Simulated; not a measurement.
# Single-point calculation, with input and output: W16S31Cl (part 1 of 4)

W16S31Cl (defect cell, 48 atoms in the cell), computed with DFT PBE, scalar-relativistic, plane waves, PAW, spin-polarised.

The structure derives from an entry of the Crystallography Open Database.

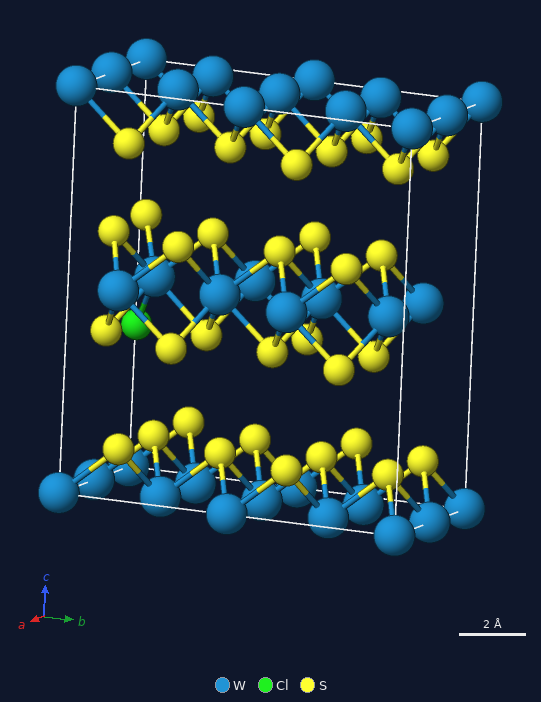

The structure (ball-and-stick view of the cell of the calculation, seen slightly off an axis). An atom can appear more than once, as a periodic image. Near neighbours in the periodic cell (some may lie outside the picture): W has 6 S at 2.41 to 2.42 Å; W has 1 Cl at 2.47 to 2.55 Å and 5 S at 2.39 to 2.44 Å; Cl has 3 W at 2.47 to 2.55 Å; S has 3 W at 2.39 to 2.44 Å.

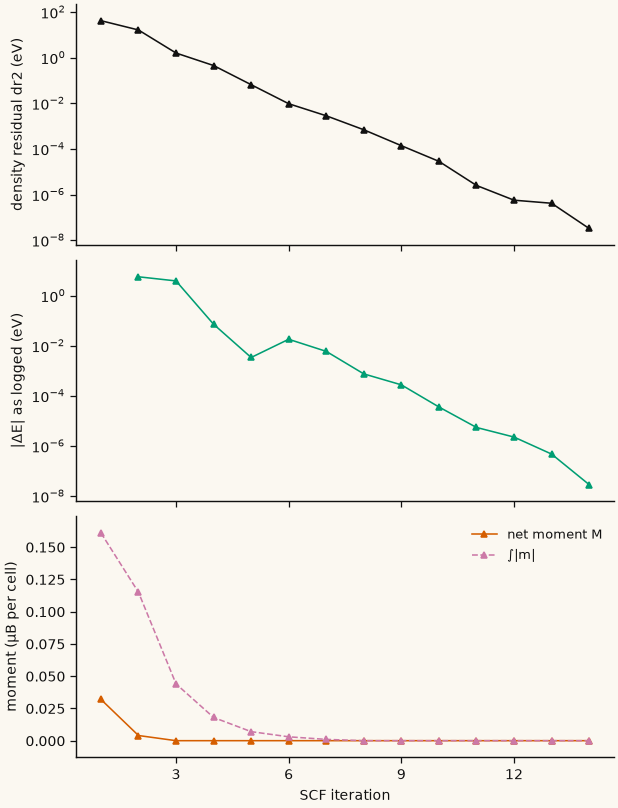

Convergence of the self-consistent field: density residual dr2, size of the energy change and magnetic moment against the SCF iteration. The residual falls at every step. The net moment stays at 0.0 μB per cell, and ∫|m| falls to zero.

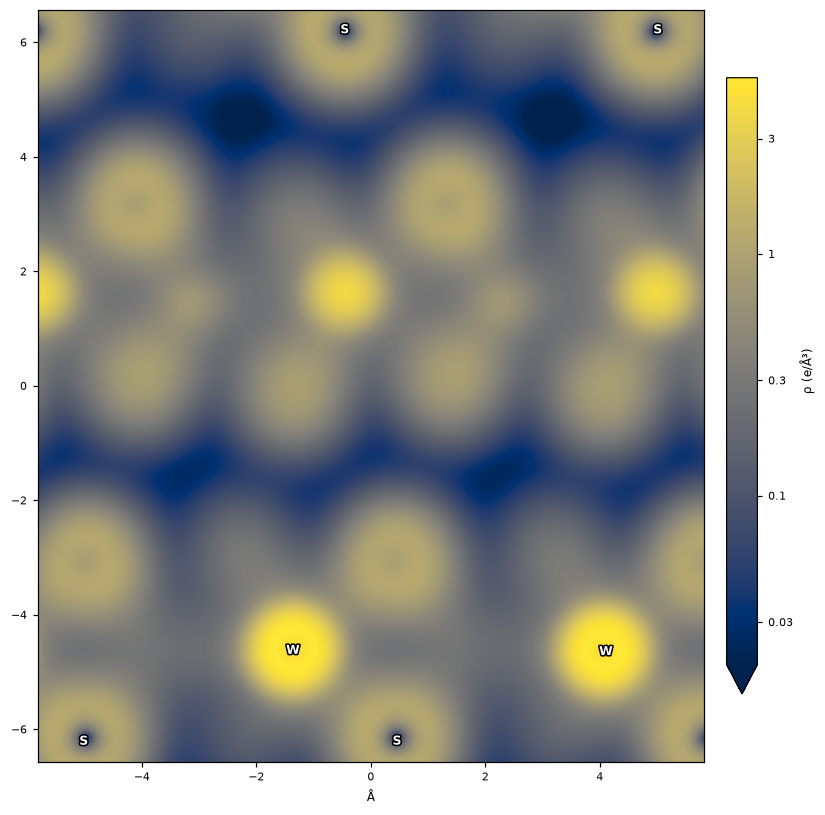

Valence charge density (pseudo) on the (100) plane of the calculation cell. Atoms in the plane: W and S. W–S (2.42 Å): ρ at the midpoint is about 0.61 e/Å³. Away from the nuclei the density in this plane falls to 0.01 e/Å³ at its lowest. The fields are those of the smooth PAW valence density.

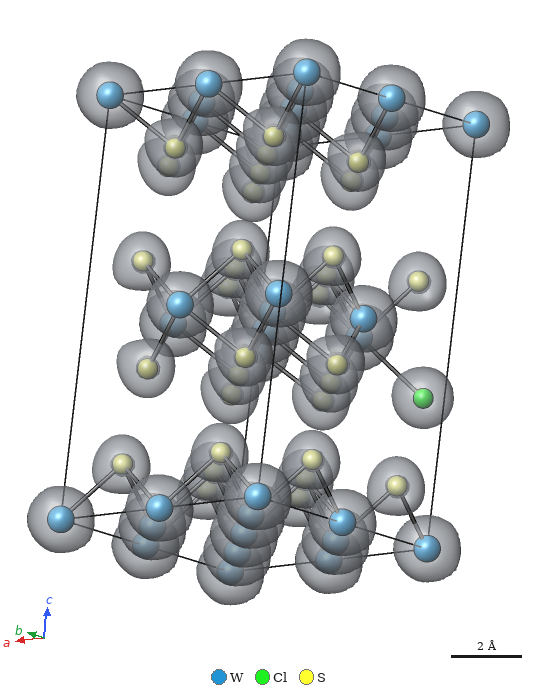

Isosurface of the valence charge density (pseudo) at 0.8 e/Å³ (grey), seen at an oblique angle. Sticks mark near contacts. The outline is the calculation cell. At this value the density breaks into separate islands; it holds about 55 % of the electrons treated as valence (semicore included). It is pinched off along the W–S (2.39 Å), W–Cl (2.47 Å), W–S (2.44 Å) and W–Cl (2.54 Å) contacts. On the grid the lowest density along these lines, outside the cores, is 0.64 e/Å³ (W–S, 2.39 Å), 0.47 e/Å³ (W–Cl, 2.47 Å), 0.59 e/Å³ (W–S, 2.44 Å) and 0.4 e/Å³ (W–Cl, 2.54 Å).

The input that produced these results follows, with the program's output.

The input:
```yaml
crystal:
  lattice:
    - [-3.158, -5.469816, -1.0e-06]
    - [9.474, -5.469816, 0.0]
    - [0.0, 1.823272, 12.326667]
  atoms:
    - { symbol: W, position: [-4.05206e-05, -0.0006750521, 0.000673832] }
    - { symbol: W, position: [0.4988461064, -0.0003636605, 0.0002936316] }
    - { symbol: W, position: [0.2494808533, 0.2496424838, 0.0009756745] }
    - { symbol: W, position: [0.3615208543, 0.1256065269, 0.5030855495], spin: 0.2 }
    - { symbol: W, position: [0.7493922891, 0.2494284276, 0.0010698442] }
    - { symbol: W, position: [0.887731458, 0.1262193964, 0.5034103127], spin: 0.2 }
    - { symbol: W, position: [0.4994773945, 0.49960934, 0.0010453542] }
    - { symbol: W, position: [0.6246279938, 0.3741432133, 0.5022574141] }
    - { symbol: W, position: [-0.0004285787, 0.4995216281, 0.0011614424] }
    - { symbol: W, position: [0.124981155, 0.3753011033, 0.5031703509] }
    - { symbol: W, position: [0.7496021791, 0.749670813, 0.0009330918] }
    - { symbol: W, position: [0.8766069271, 0.6253058971, 0.5020846274] }
    - { symbol: W, position: [0.2495987342, 0.74986513, 0.0009221971] }
    - { symbol: W, position: [0.3727794183, 0.6253044305, 0.502086112] }
    - { symbol: W, position: [0.1239098209, 0.8762667421, 0.5006619308], spin: 0.2 }
    - { symbol: W, position: [0.6247968421, 0.8773667753, 0.501680406] }
    - { symbol: Cl, position: [0.0889844981, 0.0221310276, 0.356948976], spin: 0.2 }
    - { symbol: S, position: [0.5932796862, 0.0358020528, 0.376597262] }
    - { symbol: S, position: [0.3405475397, 0.2815475501, 0.3742115987] }
    - { symbol: S, position: [0.4671176057, 0.1559366229, 0.8729538453] }
    - { symbol: S, position: [0.8445897805, 0.2817871009, 0.3743883007] }
    - { symbol: S, position: [0.9675861418, 0.1556195829, 0.8731054717] }
    - { symbol: S, position: [0.5927321465, 0.530808033, 0.3753999934] }
    - { symbol: S, position: [0.7177455845, 0.4055888426, 0.8734325487] }
    - { symbol: S, position: [0.0926838977, 0.5302023774, 0.3737986344] }
    - { symbol: S, position: [0.2172948798, 0.4058090942, 0.8733747883] }
    - { symbol: S, position: [0.840609129, 0.7810692643, 0.3741241527] }
    - { symbol: S, position: [0.9674843539, 0.6556330355, 0.8732705673] }
    - { symbol: S, position: [0.3444319707, 0.781309509, 0.3742557778] }
    - { symbol: S, position: [0.4675083549, 0.6556671227, 0.873278991] }
    - { symbol: S, position: [0.2171995507, 0.9057162275, 0.8726896107] }
    - { symbol: S, position: [0.7176034844, 0.9055724052, 0.8727273069] }
    - { symbol: S, position: [0.1572865827, 0.0503563769, 0.6334692897] }
    - { symbol: S, position: [0.6555449704, 0.0584541775, 0.6270030795] }
    - { symbol: S, position: [0.4076012119, 0.3015530061, 0.6304245851] }
    - { symbol: S, position: [0.5314628789, 0.1767986176, 0.1287143807] }
    - { symbol: S, position: [0.9065527589, 0.3021304043, 0.6306086457] }
    - { symbol: S, position: [0.0317412426, 0.1768058715, 0.1287078552] }
    - { symbol: S, position: [0.6566271381, 0.5525510981, 0.6293346472] }
    - { symbol: S, position: [0.781739537, 0.4269023765, 0.1289156021] }
    - { symbol: S, position: [0.157301896, 0.5532936596, 0.6311286729] }
    - { symbol: S, position: [0.281704364, 0.4270237945, 0.128939979] }
    - { symbol: S, position: [0.9080077324, 0.8040248668, 0.6290386433] }
    - { symbol: S, position: [0.031878566, 0.6772318766, 0.1290338557] }
    - { symbol: S, position: [0.4053728873, 0.8040560219, 0.629080032] }
    - { symbol: S, position: [0.5317005514, 0.6770961065, 0.1288006772] }
    - { symbol: S, position: [0.2820806974, 0.9270945376, 0.1285436094] }
    - { symbol: S, position: [0.7809978579, 0.9270576507, 0.1282557713] }
magnetization:
  spin_polarized: true
basis:
  ecutwfc: 420
  fft_grid_basis: typed
kpoints:
  mp_grid: { grid: [2, 1, 1] }
hamiltonian:
  xc: pbe
  pseudopotentials: { kind: paw }
scf:
  occupations: { method: gaussian, width: 0.05 }
output:
  forces: true
  stress: false
  eigenvalues: true
  bader: true
  write_density: true
  volumetric_format: npy
  populations: true
```

Run as:
```bash
dft run input.yaml --threads 4 --pin off --max-ram 10240MiB --backend cpu --events-out ev --progress --plain --runs-dir out
```

Log:
```
Engine: dft, x86_64-unknown-linux-gnu
Pseudopotentials: kind: paw
Pseudopotential: W, paw, valence charge 14, recommended cutoff 420 eV (normal), W.paw
Pseudopotential: Cl, paw, valence charge 7, recommended cutoff 420 eV (normal), Cl.paw
Pseudopotential: S, paw, valence charge 6, recommended cutoff 420 eV (normal), S.paw
Functional definition: PBE
  parameter kappa = 0.804
  parameter beta = 0.06672455060314922
  exchange = pbe_x(kappa = kappa, mu = beta*pi^2/3)
  correlation = pbe_c(beta = beta)
Crystal: 48 atoms, lattice volume = 851.708 Å³
Basis set: ecut = 420 eV, 16669 PW (Γ), exchange–correlation on 90×150×180 points (8 copies of the dense FFT grid, shifted against one another)
Bands: 257, of which v1, the nominal top of the filled ones, is band 209 counted from 1 (208 counted from 0)
Symmetry: 1 space group operations
Space group: P1 (ITA 1), of the structure as read, at distance tolerance 9.5e-5 Å
Magnetic group: BNS 1.1 (UNI 1), of the structure as read, at distance tolerance 9.5e-5 Å
k-points: 2
Non-local potential: W, projectors of the file, l = 0: 3, l = 1: 2, l = 2: 2, l = 3: 1
Non-local potential: Cl, projectors of the file, l = 0: 2, l = 1: 2, l = 2: 2
Non-local potential: S, projectors of the file, l = 0: 2, l = 1: 2, l = 2: 2
PAW form: soft (Blöchl's): semilocal exchange-correlation on the pseudo side does not see the compensation charge
PAW one-centre angular grid: W, 590 points (default); XC on 64 Gauss nodes
PAW one-centre angular grid: Cl, 110 points (default); XC on 64 Gauss nodes
PAW one-centre angular grid: S, 110 points (default); XC on 64 Gauss nodes
Starting moments: Σ|m| = 0.8 μB on 4 of 48 sites
Initial wavefunctions: pseudopotential atomic-orbital guess
Functional: x = pbe(κ = 0.804, μ = 0.2195149727645171), c = pbe(β = 0.06672455060314922)
```

The run behind this (48 atoms in its input) took 2.6 min of wall time on 4 threads of Intel Xeon Platinum 8488C (Sapphire Rapids), with a peak memory of 3.6 GiB. The host was shared, and the program was a development build.
